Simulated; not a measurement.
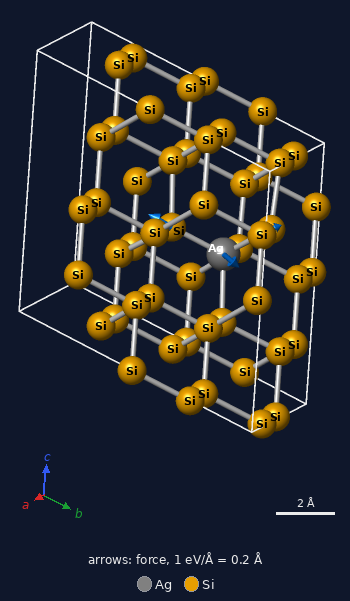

Starting geometry of a defect cell of composition Si31Ag with the computed forces as blue arrows. A ball-and-stick model of the cell of the calculation (origin shifted), seen slightly off an axis.

Case: Ag on a Si site (a), charge +0, atoms relaxed at the host's cell.

All numbers below come from DFT PBEsol, scalar-relativistic, plane waves, PAW. Set-up: plane-wave cutoff 420 eV; k-point mesh 3 × 3 × 3; occupations gaussian; smearing width 0.02 eV; collinear spin; atoms relaxed in a fixed cell; force threshold 0.025 eV/Å; at most 45 steps.

Q: What follows when this structure is relaxed?

A: It isn't relaxed: the largest force vector, on a Si atom, is 4.89 eV/Å. The final displacements follow the starting forces only in part (cosine between the two patterns 0.80). A Si atom moves most: 0.23 Å roughly along [1 −3 1]. Largest moves by element: Si 0.23 Å, Ag 0.12 Å. The cell stays as it was. Among the contacts that change: Ag–Si 2.089 → 2.431 Å, Ag–Si 2.285 → 2.432 Å, Si–Si 2.492 → 2.346 Å, Si–Si 2.442 → 2.346 Å. Bond angles that change, for instance: Ag–Si–Si 113.4° → 106.2°, Si–Si–Si 102.9° → 109.4°, Si–Si–Si 105.7° → 111.8°. Over 5 accepted moves (6 points after the start) the energy falls by 0.928 eV per cell of the calculation. Largest force component: 3 eV/Å at the start, 0.0081 eV/Å at the end. The line search rejected the trial step at point 4 of the run, counted from 0. The program noted that the starting moments weren't kept. The run may lie on a higher electronic state than the lowest, so the end point isn't shown to be the ground-state structure.

The PBEsol relaxation behind this (32 atoms in its input) took 17 min on 4 threads of Intel Xeon at 2.1 GHz (Emerald Rapids), with a peak memory of 2.6 GiB. Command: `dft run input.yaml --threads 4 --pin off --max-ram 8192MiB --backend cpu --events-out ev --progress --plain --runs-dir out`. The machine was shared with other jobs. The program was a development build.
